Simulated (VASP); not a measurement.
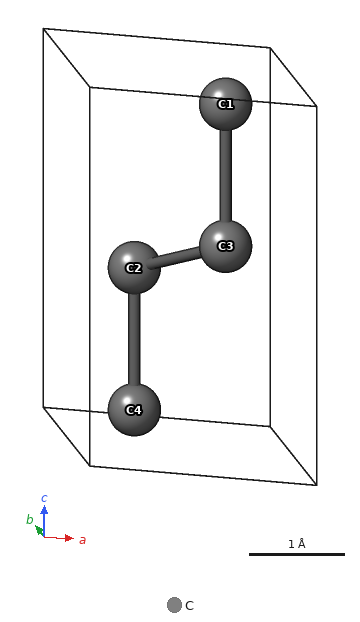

The structure as given in the input (ball-and-stick view of the cell of the calculation, seen slightly off an axis; atoms are numbered from 1 in the order of the input).

**C: one change and its effect**

System: C (P6₃/mmc, 4 atoms in the cell).
Method of run 1: Kohn-Sham DFT of a periodic cell, PBE, VASP PAW PBE potentials, recommended, no spin polarisation (VASP 6.6.1).

The structure derives from an entry of the Crystallography Open Database. 

## INCAR, run 1
```
  ALGO = Normal
  EDIFF = 1E-7
  ENCUT = 600
  GGA = PE
  ISIF = 2
  ISMEAR = 0
  LASPH = T
  LCHARG = F
  LREAL = F
  LWAVE = F
  NBANDS = 26
  NELM = 120
  PREC = Accurate
  SIGMA = 0.05
```

## KPOINTS, run 1
```
k-points
0
Gamma
  18 18 10
```

## POSCAR, run 1
```
C
1.0
    2.5221000000      0.0000000000      0.0000000000
   -1.2610500000      2.1842026709      0.0000000000
    0.0000000000      0.0000000000      4.1186000000
C
4
Direct
    0.6666666667      0.3333333333      0.9375000000
    0.3333333333      0.6666666667      0.4375000000
    0.6666666667      0.3333333333      0.5625000000
    0.3333333333      0.6666666667      0.0625000000
```

Command:
```bash
cat potpaw_PBE.64/C/POTCAR > POTCAR
mpirun -np 1 vasp_std > vasp.out
```

Hardware: 1 thread of AMD EPYC (Zen 5), 192 GiB of memory available, shared host.

## OSZICAR and lines of OUTCAR (run 1)
```
N       E                     dE             d eps       ncg     rms          rms(c)
DAV:   1     0.270371657082E+02    0.27037E+02   -0.80728E+03 11576   0.670E+02
DAV:   2    -0.359609113407E+02   -0.62998E+02   -0.59277E+02 15032   0.162E+02
DAV:   3    -0.375437120711E+02   -0.15828E+01   -0.15631E+01 12986   0.195E+01
DAV:   4    -0.375469666584E+02   -0.32546E-02   -0.32543E-02 13466   0.100E+00
DAV:   5    -0.375469704460E+02   -0.37876E-05   -0.37876E-05 12868   0.359E-02    0.781E+00
DAV:   6    -0.365810010123E+02    0.96597E+00   -0.27900E-01 12332   0.298E+00    0.463E+00
DAV:   7    -0.362544654339E+02    0.32654E+00   -0.40954E-01 12342   0.352E+00    0.107E+00
DAV:   8    -0.362581145698E+02   -0.36491E-02   -0.23735E-02 12396   0.715E-01    0.147E-01
DAV:   9    -0.362580844967E+02    0.30073E-04   -0.51730E-05 13606   0.397E-02    0.357E-02
DAV:  10    -0.362581644846E+02   -0.79988E-04   -0.64430E-05 12310   0.428E-02    0.308E-03
DAV:  11    -0.362581642754E+02    0.20927E-06   -0.54072E-07 13322   0.393E-03    0.968E-04
DAV:  12    -0.362581641605E+02    0.11485E-06   -0.65469E-08 10896   0.149E-03    0.360E-04
DAV:  13    -0.362581641198E+02    0.40675E-07   -0.17751E-09  6832   0.261E-04
   1 F= -.36258164E+02 E0= -.36258164E+02  d E =-.749181E-15
[... from OUTCAR:]
  free energy    TOTEN  =       -36.25816412 eV
  energy without entropy =      -36.25816412  energy(sigma->0) =      -36.25816412
 E-fermi :  10.2674     XC(G=0): -13.2425     alpha+bet :-17.6695
  free  energy   TOTEN  =       -36.2581641198 eV
  energy  without entropy=      -36.2581641198  energy(sigma->0) =      -36.25816412
```

The input of run 2 differs as follows (lines with − go, lines with + come):
```diff
-  ENCUT = 600
+  ENCUT = 350
```

Predict how the results change.

The free energy of run 2 is 13.8 meV per atom lower, which measures how much it depends on this numerical setting. The pressure goes from 3.18 to −7.33 GPa. The lower cutoff gives the lower pressure, as an incomplete plane-wave basis does (Pulay stress). The number of SCF iterations is the same. The plane waves at Γ go from 774.0 to 360.0. On the same kind of shared host run 2 took about 0.48 times as long.

## OSZICAR and lines of OUTCAR (run 2)
```
N       E                     dE             d eps       ncg     rms          rms(c)
DAV:   1     0.137427805056E+02    0.13743E+02   -0.54278E+03 11756   0.434E+02
DAV:   2    -0.365009788947E+02   -0.50244E+02   -0.47403E+02 14990   0.128E+02
DAV:   3    -0.375473213443E+02   -0.10463E+01   -0.10378E+01 12824   0.147E+01
DAV:   4    -0.375487766379E+02   -0.14553E-02   -0.14552E-02 13568   0.629E-01
DAV:   5    -0.375487776781E+02   -0.10402E-05   -0.10402E-05 12768   0.172E-02    0.783E+00
DAV:   6    -0.366289342663E+02    0.91984E+00   -0.24966E-01 12266   0.281E+00    0.469E+00
DAV:   7    -0.363097216823E+02    0.31921E+00   -0.37659E-01 12342   0.336E+00    0.108E+00
DAV:   8    -0.363131546238E+02   -0.34329E-02   -0.21715E-02 12376   0.670E-01    0.129E-01
DAV:   9    -0.363131242256E+02    0.30398E-04   -0.43812E-05 13648   0.333E-02    0.339E-02
DAV:  10    -0.363131998079E+02   -0.75582E-04   -0.58279E-05 12296   0.402E-02    0.262E-03
DAV:  11    -0.363131987292E+02    0.10787E-05   -0.44642E-07 13234   0.352E-03    0.870E-04
DAV:  12    -0.363131982656E+02    0.46351E-06   -0.60105E-08 10808   0.142E-03    0.240E-04
DAV:  13    -0.363131982040E+02    0.61603E-07   -0.19346E-09  6810   0.263E-04
   1 F= -.36313198E+02 E0= -.36313198E+02  d E =-.307409E-19
[... from OUTCAR:]
  free energy    TOTEN  =       -36.31319820 eV
  energy without entropy =      -36.31319820  energy(sigma->0) =      -36.31319820
 E-fermi :  10.3327     XC(G=0): -13.2436     alpha+bet :-17.6695
  free  energy   TOTEN  =       -36.3131982040 eV
  energy  without entropy=      -36.3131982040  energy(sigma->0) =      -36.31319820
```

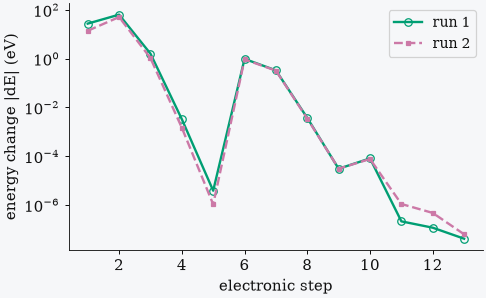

Convergence of the two runs: energy change |dE| against the electronic step. Run 1 takes 13 steps in all, and run 2 takes 13.

## The two runs side by side

| quantity | run 1 | run 2 |
| --- | --- | --- |
| outcome | converged | converged |
| free energy per atom (eV) | −9.0645 | −9.0783 |
| gap on the mesh (eV) | 3.37 | 3.37 |
| pressure (GPa) | 3.18 | −7.33 |
| largest force (eV/Å) | 0.040 | 0.026 |
| SCF iterations | 13 | 13 |
| irreducible k-points | 222 | 222 |
| plane waves at Γ | 774 | 360 |

For run 2: The settings depart from the standard set-up of this series, which can bear on the numbers.

Timing: of two timed runs behind this (PBE single point; inputs of 4 atoms), the shorter needed 32 s of wall time and the longer 67 s, on one MPI rank of AMD EPYC 9R45 (Zen 5). The machines were shared, so the times are rough.
